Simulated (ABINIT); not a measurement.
## Run report: SnS, geometry relaxation (part 4 of 4)

The same run, continued: SnS (Cmcm, 4 atoms in the cell); Kohn-Sham DFT of a periodic cell, PBEsol, JTH PAW PBE v2.0, no spin polarisation (ABINIT 10.8.3); cutoff 598.65 eV, 7×7×7 k-mesh, fermi-dirac of 0.05 eV. The structure derives from an entry of the Crystallography Open Database.

Geometry of the input (Å; fractional positions):
```
2.0740  -5.7400  0.0000
2.0740  5.7400  0.0000
0.0000  0.0000  4.1770
Sn 0.1200  0.8800  0.7500
Sn 0.8800  0.1200  0.2500
S  0.3490  0.6510  0.7500
S  0.6510  0.3490  0.2500
```

Output, continued:
```
---SELF-CONSISTENT-FIELD CONVERGENCE--------------------------------------------

--- !BeginCycle
iteration_state: {dtset: 1, itime: 8, icycle: 1, }
solver: {iscf: 17, nstep: 100, nline: 4, wfoptalg: 10, }
tolerances: {tolvrs: 1.00E-09, }
...

     iter   Etot(hartree)      deltaE(h)  residm     nres2
 ETOT  1  -160.10479533197    -1.601E+02 3.552E-01 1.367E-02
 ETOT  2  -160.10478496156     1.037E-05 2.497E-03 1.101E-03
 ETOT  3  -160.10478405274     9.088E-07 6.534E-04 2.392E-05
 ETOT  4  -160.10478406115    -8.412E-09 4.527E-06 2.104E-06
 ETOT  5  -160.10478406029     8.657E-10 5.381E-06 1.286E-07
 ETOT  6  -160.10478406025     4.016E-11 4.308E-06 1.638E-08
 ETOT  7  -160.10478406025    -1.592E-12 4.968E-06 2.635E-09
 ETOT  8  -160.10478406025     2.842E-14 4.108E-06 2.104E-10

 At SCF step    8       nres2   =  2.10E-10 < tolvrs=  1.00E-09 =>converged.

 Cartesian components of stress tensor (hartree/bohr^3)
  sigma(1 1)= -7.39508637E-07  sigma(3 2)=  0.00000000E+00
  sigma(2 2)= -1.24500615E-06  sigma(3 1)=  0.00000000E+00
  sigma(3 3)=  1.10061013E-06  sigma(2 1)=  0.00000000E+00

--- !ResultsGS
iteration_state: {dtset: 1, itime: 8, icycle: 1, }
comment   : Summary of ground state results
lattice_vectors:
- [  3.8144625, -10.6905544,   0.0000000, ]
- [  3.8144625,  10.6905544,   0.0000000, ]
- [  0.0000000,   0.0000000,   7.6391283, ]
lattice_lengths: [  11.35069,   11.35069,    7.63913, ]
lattice_angles: [ 90.000,  90.000, 140.727, ] # degrees, (23, 13, 12)
lattice_volume:   6.2302773E+02
convergence: {deltae:  2.842E-14, res2:  2.104E-10, residm:  4.108E-06, diffor: null, }
etotal    :  -1.60104784E+02
entropy   :   0.00000000E+00
fermie    :   2.36241312E-01
cartesian_stress_tensor: # hartree/bohr^3
- [ -7.39508637E-07,   0.00000000E+00,   0.00000000E+00, ]
- [  0.00000000E+00,  -1.24500615E-06,   0.00000000E+00, ]
- [  0.00000000E+00,   0.00000000E+00,   1.10061013E-06, ]
pressure_GPa:   8.6685E-03
xred      :
- [  1.2333E-01,   8.7667E-01,   7.5000E-01, Sn]
- [  8.7667E-01,   1.2333E-01,   2.5000E-01, Sn]
- [  3.5215E-01,   6.4785E-01,   7.5000E-01,  S]
- [  6.4785E-01,   3.5215E-01,   2.5000E-01,  S]
cartesian_forces: # hartree/bohr
- [  7.12382227E-21,   6.85390132E-06,  -0.00000000E+00, ]
- [  7.08790717E-21,  -6.85390132E-06,  -0.00000000E+00, ]
- [  1.96373422E-20,  -9.58807040E-05,   2.64360517E-29, ]
- [ -3.38490716E-20,   9.58807040E-05,  -2.64360517E-29, ]
force_length_stats: {min:   6.85390132E-06, max:   9.58807040E-05, mean:   5.13673027E-05, }
...

 Integrated electronic density in atomic spheres:
 ------------------------------------------------
 Atom  Sphere_radius  Integrated_density
    1        2.51086         11.80973822
    2        2.51086         11.80973822
    3        1.90380          3.52743073
    4        1.90380          3.52743073

---OUTPUT-----------------------------------------------------------------------

 Cartesian coordinates (xcart) [bohr]
  3.81446247214034E+00  8.05353103741020E+00  5.72934625979922E+00
  3.81446247214034E+00 -8.05353103741020E+00  1.90978208656748E+00
  3.81446247214034E+00  3.16126510560400E+00  5.72934625979922E+00
  3.81446247214034E+00 -3.16126510560400E+00  1.90978208656748E+00
 Reduced coordinates (xred)
  1.23334266806361E-01  8.76665733193639E-01  7.49999999993666E-01
  8.76665733193639E-01  1.23334266806361E-01  2.49999999993666E-01
  3.52146811964767E-01  6.47853188035233E-01  7.49999999993666E-01
  6.47853188035233E-01  3.52146811964767E-01  2.49999999993666E-01
 Cartesian forces (fcart) [Ha/bohr]; max,rms= 9.58807E-05 3.92430E-05 (free atoms)
  7.12382227233575E-21  6.85390132353730E-06 -0.00000000000000E+00
  7.08790717059603E-21 -6.85390132353730E-06 -0.00000000000000E+00
  1.96373421835653E-20 -9.58807039852738E-05  2.64360516772926E-29
 -3.38490716264971E-20  9.58807039852738E-05 -2.64360516772926E-29
 Gradient of E wrt nuclear positions in reduced coordinates (gred)
  7.32720050858434E-05 -7.32720050858435E-05 -0.00000000000000E+00
 -7.32720050858436E-05  7.32720050858435E-05 -0.00000000000000E+00
 -1.02501788374412E-03  1.02501788374412E-03 -2.01948391736579E-28
  1.02501788374412E-03 -1.02501788374412E-03  2.01948391736579E-28
 Scale of Primitive Cell (acell) [bohr]
  1.13506862237397E+01  1.13506862237397E+01  7.63912834646348E+00
 Real space primitive translations (rprimd) [bohr]
  3.81446247214034E+00 -1.06905544195999E+01  0.00000000000000E+00
  3.81446247214034E+00  1.06905544195999E+01  0.00000000000000E+00
  0.00000000000000E+00  0.00000000000000E+00  7.63912834646348E+00
 Unitary Cell Volume (ucvol) [Bohr^3]=  6.23027730989618E+02
 Angles (23,13,12)= [degrees]
  9.00000000000000E+01  9.00000000000000E+01  1.40726508959054E+02
 Lengths [Bohr]
  1.13506862237397E+01  1.13506862237397E+01  7.63912834646348E+00
 Stress tensor in cartesian coordinates (strten) [Ha/bohr^3]
 -7.39508636565626E-07  0.00000000000000E+00  0.00000000000000E+00
  0.00000000000000E+00 -1.24500615310622E-06  0.00000000000000E+00
  0.00000000000000E+00  0.00000000000000E+00  1.10061012505592E-06
 Total energy (etotal) [Ha]= -1.60104784060247E+02

 Difference of energy with previous step (new-old):
           Absolute (Ha)=-1.63636E-06
           Relative     =-1.02205E-08

 At Broyd/MD step   8, gradients are converged :
  max grad (force/stress) = 1.2450E-04 < tolmxf= 2.0000E-04 ha/bohr (free atoms)

================================================================================

 ----iterations are completed or convergence reached----

 Mean square residual over all n,k,spin=   26.781E-10; max=  41.079E-07
 reduced coordinates (array xred) for    4 atoms
       0.123334266806      0.876665733194      0.749999999994
       0.876665733194      0.123334266806      0.249999999994
       0.352146811965      0.647853188035      0.749999999994
       0.647853188035      0.352146811965      0.249999999994
 rms dE/dt=  5.9330E-04; max dE/dt=  1.0250E-03; dE/dt below (all hartree)
    1       0.000073272005     -0.000073272005      0.000000000000
    2      -0.000073272005      0.000073272005      0.000000000000
    3      -0.001025017884      0.001025017884     -0.000000000000
    4       0.001025017884     -0.001025017884      0.000000000000

 cartesian coordinates (angstrom) at end:
    1      2.01852661073200     4.26174508940626     3.03183947200125
    2      2.01852661073200    -4.26174508940626     1.01061315731668
    3      2.01852661073200     1.67286945037361     3.03183947200125
    4      2.01852661073200    -1.67286945037361     1.01061315731668

 cartesian forces (hartree/bohr) at end:
    1      0.00000000000000     0.00000685390132    -0.00000000000000
    2      0.00000000000000    -0.00000685390132    -0.00000000000000
    3      0.00000000000000    -0.00009588070399     0.00000000000000
    4     -0.00000000000000     0.00009588070399    -0.00000000000000
 frms,max,avg= 3.9243015E-05 9.5880704E-05   0.000E+00  0.000E+00  0.000E+00 h/b

 cartesian forces (eV/Angstrom) at end:
    1      0.00000000000000     0.00035244177657    -0.00000000000000
    2      0.00000000000000    -0.00035244177657    -0.00000000000000
    3      0.00000000000000    -0.00493038403335     0.00000000000000
    4     -0.00000000000000     0.00493038403335    -0.00000000000000
 frms,max,avg= 2.0179570E-03 4.9303840E-03   0.000E+00  0.000E+00  0.000E+00 e/A
 length scales= 11.350686223740 11.350686223740  7.639128346463 bohr
              =  6.006524473639  6.006524473639  4.042452629369 angstroms
 Fermi (or HOMO) energy (eV) =   6.42845   Average Vxc (eV)= -10.32686
 Eigenvalues (   eV  ) for nkpt=  64  k points:
 kpt#   1, nband= 24, wtk=  0.00292, kpt=  0.0000  0.0000  0.0000 (reduced coord)
 -15.19014  -15.18531  -15.16054  -15.15918  -15.15755  -15.15665  -15.12244  -15.11453
 -15.11169  -15.06724   -7.99875   -6.04405    0.09762    0.29879    1.34901    2.17154
   2.56999    3.43324    3.97829    5.40396    9.49895   10.17607   10.29917   10.95196
 prteigrs : prtvol=0 or 1, do not print more k-points.

--- !EnergyTerms
iteration_state     : {dtset: 1, itime: 8, icycle: 1, }
comment             : Components of total free energy in Hartree
kinetic             :  3.23052657017900E+01
hartree             :  5.33060817075134E+01
xc                  : -2.09539037988542E+01
Ewald energy        : -1.15259454568619E+02
psp_core            :  3.71811918500464E+00
local_psp           : -1.48548545481086E+02
PAW spherical_terms :  3.53276744171804E+01
internal            : -1.60104762837070E+02
'-kT*entropy'       : -1.93686260699222E-05
total_energy        : -1.60104782205697E+02
total_energy_eV     : -4.35667306842787E+03
...

--- !EnergyTermsDC
iteration_state     : {dtset: 1, itime: 8, icycle: 1, }
comment             : '"Double-counting" decomposition of free energy'
band_energy         : -1.07412603722491E+01
Ewald energy        : -1.15259454568619E+02
psp_core            :  3.71811918500464E+00
xc_dc               : -5.75585313505065E+01
PAW spherical_terms :  1.97363624147488E+01
internal            : -1.60104764691621E+02
'-kT*entropy'       : -1.93686260699222E-05
total_energy_dc     : -1.60104784060247E+02
total_energy_dc_eV  : -4.35667311889277E+03
...

--- !EnergyTermsWithPAWCore
iteration_state     : {dtset: 1, itime: 8, icycle: 1, }
comment             : 'Components of total free energy, including PAW core contributions'
Total energy        : -1.31464285212657E+04
Total energy DC     : -1.31464285231203E+04
Total energy (eV)   : -3.57732544247342E+05
Total energy DC (eV): -3.57732544297807E+05
...

 rms coord change=  2.6470E-03   atom, delta coord (reduced):
     1        0.003334266806     -0.003334266806      0.000000000000
     2       -0.003334266806      0.003334266806      0.000000000000
     3        0.003146811963     -0.003146811963      0.000000000000
     4       -0.003146811963      0.003146811963      0.000000000000

 Cartesian components of stress tensor (hartree/bohr^3)
  sigma(1 1)= -7.39508637E-07  sigma(3 2)=  0.00000000E+00
  sigma(2 2)= -1.24500615E-06  sigma(3 1)=  0.00000000E+00
  sigma(3 3)=  1.10061013E-06  sigma(2 1)=  0.00000000E+00

-Cartesian components of stress tensor (GPa)         [Pressure=  8.6685E-03 GPa]
- sigma(1 1)= -2.17570952E-02  sigma(3 2)=  0.00000000E+00
- sigma(2 2)= -3.66293456E-02  sigma(3 1)=  0.00000000E+00
- sigma(3 3)=  3.23810678E-02  sigma(2 1)=  0.00000000E+00

== END DATASET(S) ==============================================================
================================================================================

 -outvars: echo values of variables after computation  --------
            acell      1.1350686224E+01  1.1350686224E+01  7.6391283465E+00 Bohr
           etotal     -1.6010478406E+02
            fcart      7.1238222723E-21  6.8539013235E-06 -0.0000000000E+00
                       7.0879071706E-21 -6.8539013235E-06 -0.0000000000E+00
                       1.9637342184E-20 -9.5880703985E-05  2.6436051677E-29
                      -3.3849071626E-20  9.5880703985E-05 -2.6436051677E-29
            rprim      3.3605567073E-01 -9.4184212380E-01  0.0000000000E+00
                       3.3605567073E-01  9.4184212380E-01  0.0000000000E+00
                       0.0000000000E+00  0.0000000000E+00  1.0000000000E+00
           strten     -7.3950863657E-07 -1.2450061531E-06  1.1006101251E-06
                       0.0000000000E+00  0.0000000000E+00  0.0000000000E+00
           xangst      2.0185266107E+00  4.2617450894E+00  3.0318394720E+00
                       2.0185266107E+00 -4.2617450894E+00  1.0106131573E+00
                       2.0185266107E+00  1.6728694504E+00  3.0318394720E+00
                       2.0185266107E+00 -1.6728694504E+00  1.0106131573E+00
             xred      1.2333426681E-01  8.7666573319E-01  7.4999999999E-01
                       8.7666573319E-01  1.2333426681E-01  2.4999999999E-01
                       3.5214681196E-01  6.4785318804E-01  7.4999999999E-01
                       6.4785318804E-01  3.5214681196E-01  2.4999999999E-01
 Calculation completed.
```

Trajectory as extended XYZ (Å, eV, eV/Å), 8 frames, from step=0 to step=7:
```
4
Lattice="2.0740 -5.7400 0.0000 2.0740 5.7400 0.0000 0.0000 0.0000 4.1770" Properties=species:S:1:pos:R:3:forces:R:3 step=0 energy=-4356.55128
Sn    2.0740    4.3624    3.1328    0.0000  -0.4821   0.0000
Sn    2.0740   -4.3624    1.0442    0.0000   0.4821   0.0000
S     2.0740    1.7335    3.1328    0.0000   0.0842   0.0000
S     2.0740   -1.7335    1.0442    0.0000  -0.0842   0.0000
4
Lattice="2.0640 -5.7210 0.0000 2.0640 5.7210 0.0000 0.0000 0.0000 4.1566" Properties=species:S:1:pos:R:3:forces:R:3 step=1 energy=-4356.59916
Sn    2.0640    4.3265    3.1174    0.0000  -0.2719   0.0000
Sn    2.0640   -4.3265    1.0391    0.0000   0.2719   0.0000
S     2.0640    1.7315    3.1174    0.0000  -0.0369   0.0000
S     2.0640   -1.7315    1.0391    0.0000   0.0369   0.0000
4
Lattice="2.0289 -5.6723 0.0000 2.0289 5.6723 0.0000 0.0000 0.0000 4.0840" Properties=species:S:1:pos:R:3:forces:R:3 step=2 energy=-4356.66348
Sn    2.0289    4.2477    3.0630    0.0000   0.1546   0.0000
Sn    2.0289   -4.2477    1.0210    0.0000  -0.1546   0.0000
S     2.0289    1.6904    3.0630    0.0000  -0.1493   0.0000
S     2.0289   -1.6904    1.0210    0.0000   0.1493   0.0000
4
Lattice="2.0180 -5.6648 0.0000 2.0180 5.6648 0.0000 0.0000 0.0000 4.0594" Properties=species:S:1:pos:R:3:forces:R:3 step=3 energy=-4356.67181
Sn    2.0180    4.2511    3.0446    0.0000   0.0479   0.0000
Sn    2.0180   -4.2511    1.0149    0.0000  -0.0479   0.0000
S     2.0180    1.6640    3.0446    0.0000   0.0131   0.0000
S     2.0180   -1.6640    1.0149    0.0000  -0.0131   0.0000
4
Lattice="2.0166 -5.6618 0.0000 2.0166 5.6618 0.0000 0.0000 0.0000 4.0544" Properties=species:S:1:pos:R:3:forces:R:3 step=4 energy=-4356.67251
Sn    2.0166    4.2552    3.0408    0.0000   0.0224   0.0000
Sn    2.0166   -4.2552    1.0136    0.0000  -0.0224   0.0000
S     2.0166    1.6650    3.0408    0.0000   0.0199   0.0000
S     2.0166   -1.6650    1.0136    0.0000  -0.0199   0.0000
4
Lattice="2.0158 -5.6571 0.0000 2.0158 5.6571 0.0000 0.0000 0.0000 4.0472" Properties=species:S:1:pos:R:3:forces:R:3 step=5 energy=-4356.67302
Sn    2.0158    4.2614    3.0354    0.0000  -0.0036   0.0000
Sn    2.0158   -4.2614    1.0118    0.0000   0.0036   0.0000
S     2.0158    1.6707    3.0354    0.0000   0.0065   0.0000
S     2.0158   -1.6707    1.0118    0.0000  -0.0065   0.0000
4
Lattice="2.0167 -5.6569 0.0000 2.0167 5.6569 0.0000 0.0000 0.0000 4.0455" Properties=species:S:1:pos:R:3:forces:R:3 step=6 energy=-4356.67307
Sn    2.0167    4.2617    3.0341    0.0000  -0.0023   0.0000
Sn    2.0167   -4.2617    1.0114    0.0000   0.0023   0.0000
S     2.0167    1.6720    3.0341    0.0000   0.0001   0.0000
S     2.0167   -1.6720    1.0114    0.0000  -0.0001   0.0000
4
Lattice="2.0185 -5.6572 0.0000 2.0185 5.6572 0.0000 0.0000 0.0000 4.0425" Properties=species:S:1:pos:R:3:forces:R:3 step=7 energy=-4356.67312
Sn    2.0185    4.2617    3.0318    0.0000   0.0004   0.0000
Sn    2.0185   -4.2617    1.0106    0.0000  -0.0004   0.0000
S     2.0185    1.6729    3.0318    0.0000  -0.0049   0.0000
S     2.0185   -1.6729    1.0106    0.0000   0.0049   0.0000
```

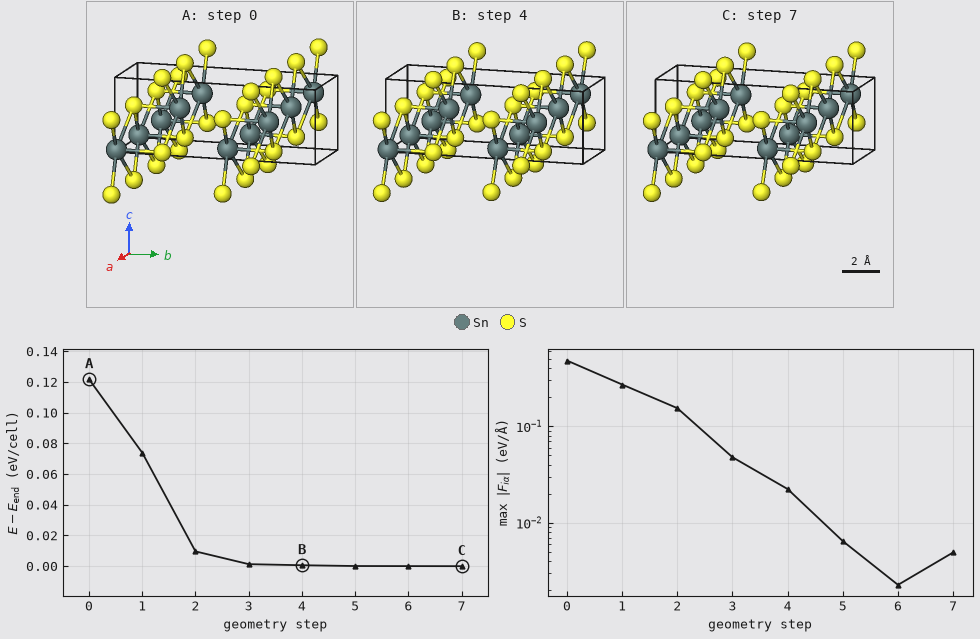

Figure 1. Frames of the relaxation (ball-and-stick view of the cell 2 times as large as that of the calculation, set on its symmetry axes, repeated 2 × 1 × 1, with bonded neighbours outside it, seen slightly off an axis) above the curves, on which the letters mark them (steps are counted from 0).

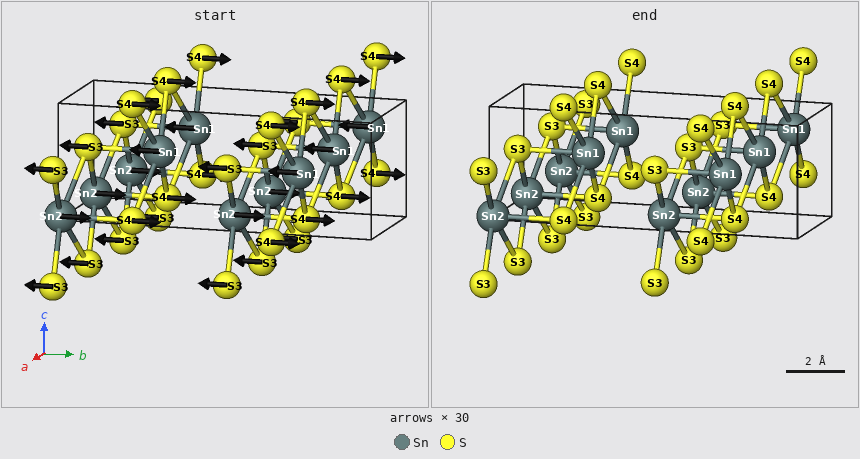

Figure 2. Before (left) and after (right) the relaxation, at one scale (ball-and-stick view of the cell 2 times as large as that of the calculation, set on its symmetry axes, repeated 2 × 1 × 1, with bonded neighbours outside it, seen slightly off an axis). The black arrows give the displacements (without the part carried along by the change of the cell), magnified 30 times. The energy falls by 0.122 eV per cell of the calculation in 7 geometry steps. The largest force component goes from 0.48 to 0.0049 eV/Å. The largest moves relative to the cell, 0.038 Å, are those of Sn1 and Sn2. Largest moves by element: Sn 0.038 Å, S 0.036 Å. The volume changes by −7.2 %, with a 4.148 → 4.037 Å (−2.7 %), b 11.480 → 11.314 Å (−1.4 %), c 4.177 → 4.042 Å (−3.2 %). Among the contacts that change: Sn1–S4 2.965 → 2.870 Å, Sn1–S3 2.629 → 2.589 Å. Among the angles that change: S3–Sn2–S3 166.2° → 168.9°, Sn2–S3–Sn2 166.2° → 168.9°. The space group stays Cmcm (No. 63). (Atoms are counted from 1 in the order of the input.)

Results in brief:

- outcome: converged
- space group (tolerance 0.01 Å): Cmcm (63)
- electrons treated: 40
- free energy: −4356.6731 eV
- Fermi energy: 6.428 eV
- gap on the k-point mesh: 0.20 eV
- pressure: 0.01 GPa
- final volume: 92.32 Å³
- largest force (length of the vector) at the end: 0.005 eV/Å
- final cell: a = 6.007 Å, b = 6.007 Å, c = 4.042 Å, α = 90.00°, β = 90.00°, γ = 140.73°
- hardware: 4 threads of Intel Xeon @ 2.50GHz (Skylake/Cascade Lake), 64 GiB of memory available, shared host
- wall time: 12 min (CPU time 49 min)
- peak memory: 0.88 GiB
